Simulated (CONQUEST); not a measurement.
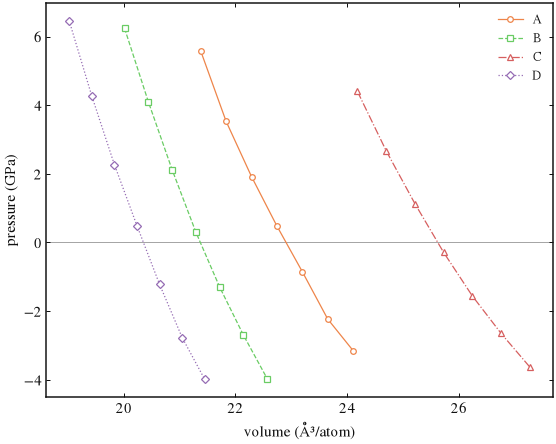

The figure shows the pressure against volume, with one curve for each compound, for GaAs, GaP, InP and SiGe (all in space group P6_3mc (No. 186)). The labels are replaced by letters.

Calculation (CONQUEST 1.3): DFT in numerical atomic orbitals with pseudopotentials, no spin polarisation; energies at scaled volumes of the given cell, shape and fractions fixed, counted from the fit's minimum, third-order Birch-Murnaghan fit. Level: PBEsol.

- k mesh: 7×4×4
- occupations: Fermi–Dirac
- smearing width: 0.05 eV
- potentials: PseudoDojo NC PBEsol

Which letter stands for which compound?

A: GaAs; B: SiGe; C: InP; D: GaP.

Caveats: the atomic fractions, and in a volume scan the shape, are frozen while scaling, which makes layered, chain and framework solids too stiff.

Run times: 4 timed runs behind this (PBEsol equation of state) took 8.8 to 31 min of wall time each, on one thread of various AMD EPYC and Intel Xeon processors. The hosts were shared with other jobs, which can slow a run.
